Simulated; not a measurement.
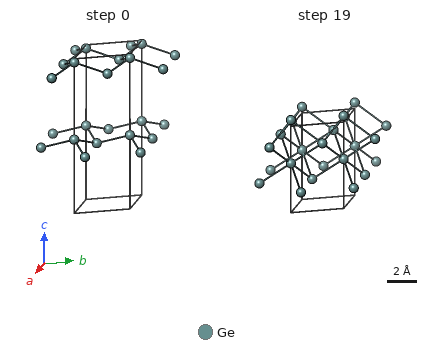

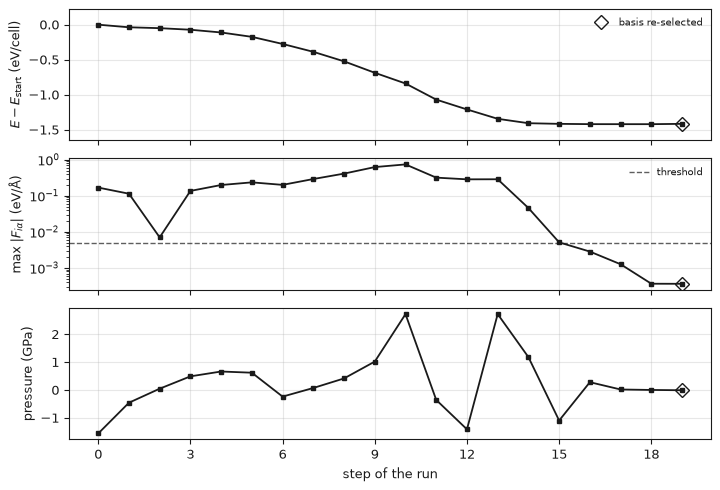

First and last geometry of a relaxation of solid Ge (set up in P6_3mc), with the history of the run. The picture is a ball-and-stick view of the cell of the calculation, seen slightly off an axis.

All numbers below come from DFT PBEsol, scalar-relativistic, plane waves, PAW.

Input file:
```yaml
crystal:
  lattice:
    - [4.0504045371, 0.0, 0.0]
    - [-2.0252022686, 3.5077532247, 0.0]
    - [0.0, 0.0, 10.993359]
  atoms:
    - { symbol: Ge, position: [0.0, 0.0, 0.977452] }
    - { symbol: Ge, position: [0.0, 0.0, 0.477452] }
    - { symbol: Ge, position: [0.33333333, 0.66666667, 0.914848] }
    - { symbol: Ge, position: [0.66666667, 0.33333333, 0.414848] }
basis:
  ecutwfc: 420
kpoints:
  mp_grid: { grid: [12, 12, 4] }
hamiltonian:
  xc: pbesol
scf:
  occupations: { method: gaussian, width: 0.1 }
output:
  forces: true
  stress: true
  eigenvalues: true
  write_density: true
  write_potential: true
  elf: true
  volumetric_format: npy
relax:
  adjacent_minimum: "off"
  f_tol: 0.005
  max_steps: 80
  cell: { stress_tol: 0.05 }
```

Launched with:
```bash
dft run input.yaml --threads 2 --pin off --max-ram 5120MiB --backend cpu --events-out ev --progress --plain --runs-dir out
```

Q: What do the curves and the structures tell?

A: It converged. After 18 accepted moves (19 points after the start) the energy has fallen by 1.416 eV per cell of the calculation. Largest force component: 0.17 eV/Å at the start, 0.00036 eV/Å at the end. Pressure: −1.56 GPa at the start and −0.01 GPa at the end. The SCF was repeated once at an unchanged geometry on a basis and grid sized afresh for the cell, which shifted the energy by 4.5 meV per cell of the calculation at most. The largest moves relative to the cell, 0.58 Å, are those of Ge1, Ge2, Ge3 and Ge4. Ge4 goes along −c. The drawn cell changes as follows: a = b 4.050 → 3.837 Å (−5.3 %), c 10.993 → 6.150 Å (−44.1 %); the volume changes by −49.8 %. Near-neighbour distances that change, for instance: Ge1–Ge4 5.347 → 2.696 Å, Ge1–Ge3 2.438 → 2.697 Å. New near contacts form, among them: Ge1–Ge4 (5.35 → 2.70 Å), Ge2–Ge3 (5.35 → 2.70 Å). Bond angles that change, for instance: Ge3–Ge1–Ge3 112.4° → 90.7°. The space group (tolerance 0.01 Å) goes from P6_3mc (No. 186) to P6_3/mmc (No. 194). Cost: 4.6 min on 2 threads of Arm Neoverse V2, on a shared host, peak memory 0.53 GiB.
